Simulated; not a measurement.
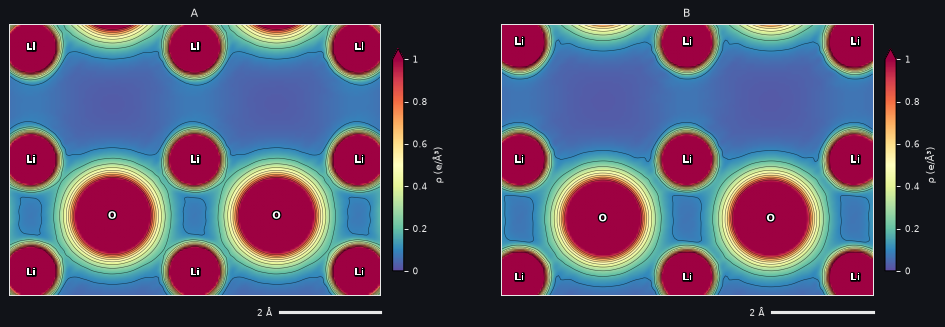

Li2O. The valence charge density (pseudo) of two cells that differ in size and shape, on the (011̄) plane of each (indices in the axes of the calculation cell), at one length scale and on one colour scale; one has 8.0 and the other 8.7 Å³ an atom.

Space group I4/mmm.

Computed with DFT r2SCAN, scalar-relativistic, plane waves, PAW.

In a PAW calculation such maps are meaningful between the atoms, not at the nuclei.

### Which panel shows the smaller cell, and what does the compression change?

Panel A is the smaller cell, by 9 % in volume. From the larger cell to the smaller, Li–O goes from 2.04 to 1.98 Å, and the density at its midpoint from 0.33 to 0.38 e/Å³; the pressure goes from −7 to 0.1 GPa; the Kohn–Sham gap goes from 5.5 eV to 5.6 eV.

Of two timed runs behind this (r2SCAN single point; inputs of 3 atoms), the shorter took 2.7 s of wall time and the longer 3.2 s, on one thread of Arm Neoverse V1. The hosts were shared, and the program was a development build.
